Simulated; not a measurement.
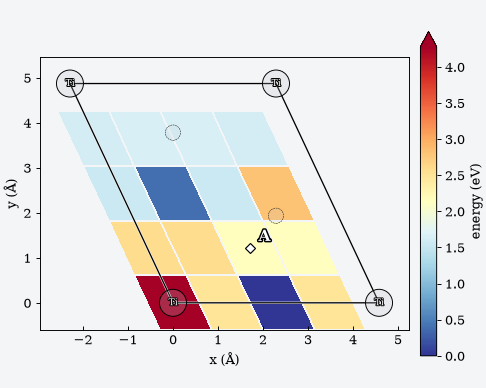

C on a Ti(101) slab cut from the P6/mmm phase, its upper half relaxed before the scan (9 atoms of substrate and one adsorbate in a 1 × 1 cell). 
- C is moved over the surface cell; relaxed at each place: the height of the adsorbate's atoms; substrate rigid; the origin of the map has the adsorbate above Ti9.
- Places are given modulo a cell vector. The map is drawn in real space over the plane of the surface.
- The grid has 4 × 4 points.
- Energies: eV, counted from the lowest grid point.
- With one adsorbate in each 1 × 1 cell, its nearest image is 4.6 Å away, so neighbouring adsorbates interact.
- All numbers below come from an electronic-structure code, DFT PBE, scalar-relativistic, plane waves, PAW. Settings: cutoff 420 eV, k-mesh 7×6×1, gaussian smearing 0.1 eV, no spin polarisation.

In the figure: one coloured cell a grid point, labelled circles for the atoms of the top layer and small ones for the second layer, the outline of one cell of the plane, one colour for all values above the top of the scale, the point A.

Which way does the force act at A, and how strong is it?

A, at (2/4, 1/4) of the cell vectors, is not a stationary point. The computed force is 3.1 eV/Å in the plane, pointing down and left in the picture (components −1.6 and −2.7 eV/Å).

PAW datasets: the set soft_1.

Cost: the run behind this (10 atoms in its input) needed 27 min on 4 threads of Arm Neoverse V2. Launch command: `dft run input.yaml --threads 4 --pin off --max-ram 12288MiB --backend cpu --events-out ev --progress --plain --runs-dir out`. The host was shared with other jobs. The program was a development build.
